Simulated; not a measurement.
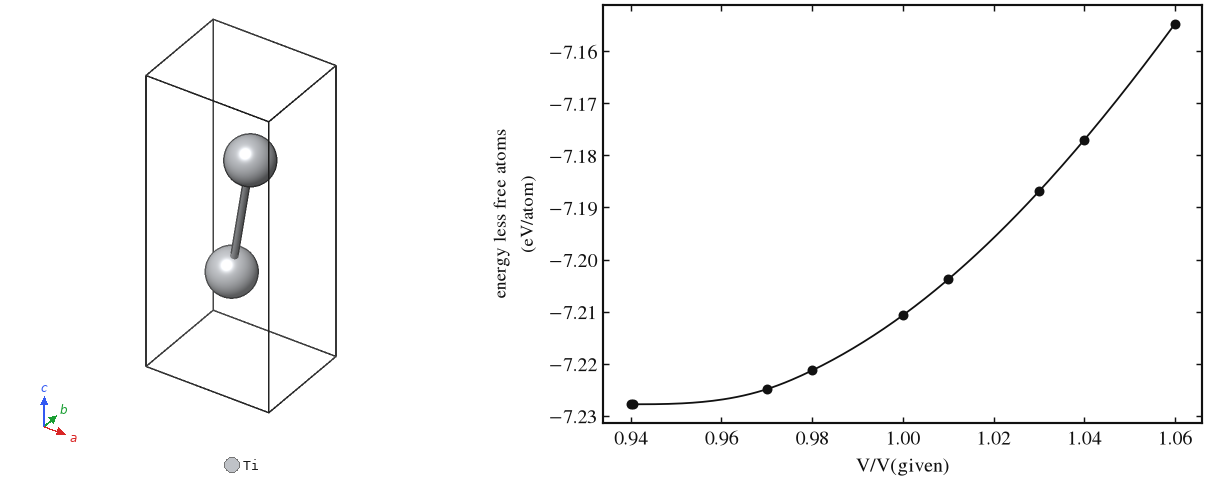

The figure shows the energy less free atoms against V/V(given) for Ti, space group P6_3/mmc (No. 194). The conventional cell is drawn beside the plot.

Structure:
```
CELL_PARAMETERS angstrom
2.95000 0.00000 0.00000
-1.47500 2.55477 0.00000
0.00000 0.00000 4.68600
ATOMIC_POSITIONS crystal
Ti 0.33333 0.66667 0.25000
Ti 0.66667 0.33333 0.75000
```

Calculation: periodic Kohn-Sham DFT of a crystal at fixed atoms, scaled to the stated factor times the given cell; pressure positive in compression, energy less spherical unpolarised free atoms. Level: PBEsol.

```csv
setting,value
method,all-electron LAPW
relativity,scalar
k mesh,13×13×7
occupations,Fermi–Dirac
smearing width,0.08 eV
basis error target,0.5 (meV/atom)
nucleus,Gaussian
```

V(given) is 17.66 Å³/atom.

From this curve and the settings, what does the calculation give for the pressure at the same points?

The pressure falls from 1.0 GPa at V/V(given) 0.9400 to −10.9 GPa at 1.0600, and changes sign near 0.948.

```tsv
V/V(given)	pressure (GPa)
0.9400	1.0
0.9405	0.9
0.9700	-2.7
0.9800	-3.8
1.0000	-5.8
1.0100	-6.8
1.0300	-8.5
1.0400	-9.4
1.0600	-10.9
```

Keep in mind: shape and atomic fractions are frozen while scaling, which makes layered, chain and framework solids too stiff.

Cost: 9 timed runs behind this (inputs of 2 atoms) took 5.8 to 11 s of wall time each (median 6.8 s), on one thread of Intel Xeon 6975P-C (Granite Rapids). Launch command: `dft run input.yaml --threads 1 --pin off --max-ram 3072MiB --backend cpu --events-out ev --progress --plain --runs-dir out`. The hosts were shared with other jobs. The program was a development build.
